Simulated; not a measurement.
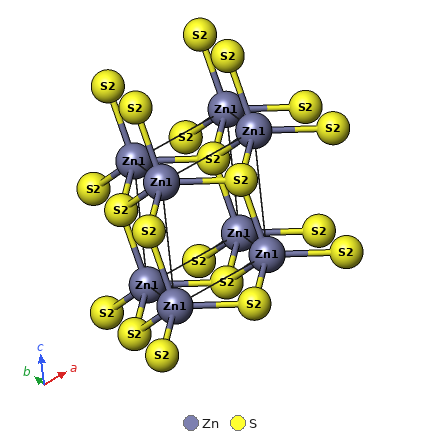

The system is ZnS (F-43m, No. 216; 2 atoms in the cell); the picture shows the reference structure. 
- The cell is strained homogeneously, by one strain along x and y and another along z, with fractional coordinates fixed (x, y and z along the cube axes).
- Coordinates scanned: (1) strain along x and y; (2) strain along z.
- The grid has 5 × 5 points.
- Energies: meV/atom, counted from the unstrained cell.
- The reference cell is the one listed in the database, not relaxed at this level.
- All numbers below come from DFT PBE, scalar-relativistic, plane waves, PAW. Settings: cutoff 420 eV, k-mesh 10×10×10, gaussian smearing 0.05 eV, no spin polarisation.

Its coordinates:

```
CELL_PARAMETERS angstrom
0.00000 2.70465 2.70465
2.70465 0.00000 2.70465
2.70465 2.70465 0.00000
ATOMIC_POSITIONS crystal
Zn 0.00000 0.00000 0.00000
S 0.75000 0.75000 0.75000
```

Range: strain along x and y from −3.0 to 3.0 %; strain along z from −3.0 to 3.0 %.

Q: What landscape does the calculation give?

A: The lowest grid point is at strain along x and y = 0.0 %, strain along z = 1.5 %, −1.1 meV/atom from the unstrained cell. The bottom of the well lies between grid points, at about strain along x and y = 0.6 %, strain along z = 0.6 %, about 0.48 meV/atom lower on the interpolated surface. It is the only kind of minimum in the scanned range. The highest grid point, strain along x and y = −3.0 %, strain along z = −3.0 %, lies 57.8 meV/atom above the lowest. Round the minimum the valley is strongly tilted: raising strain along x and y shifts the best value of strain along z downwards (coupling k₁₂/√(k₁₁k₂₂) about 0.7). The gap on the k-mesh is 2.0 eV at the lowest point and runs from 1.7 to 2.5 eV over the map.

```tsv
strain along z ↓, strain along x and y →	−3.0	−1.5	0.0	1.5	3.0
3.0	16.1	3.6	0.5	5.7	18.5
1.5	21.2	5.2	−1.1	1.2	11.5
0.0	29.6	9.8	0.0	−0.7	6.8
−1.5	41.4	17.5	4.0	0.0	4.5
−3.0	56.7	28.3	10.9	3.3	4.7
```

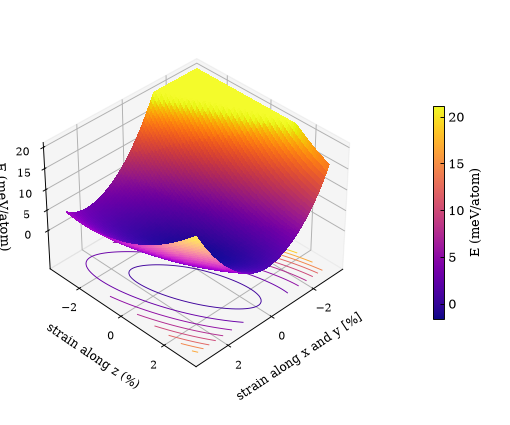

Drawn: a relief with its contours projected below, the highest walls cut off. Between grid points the surface is interpolated.
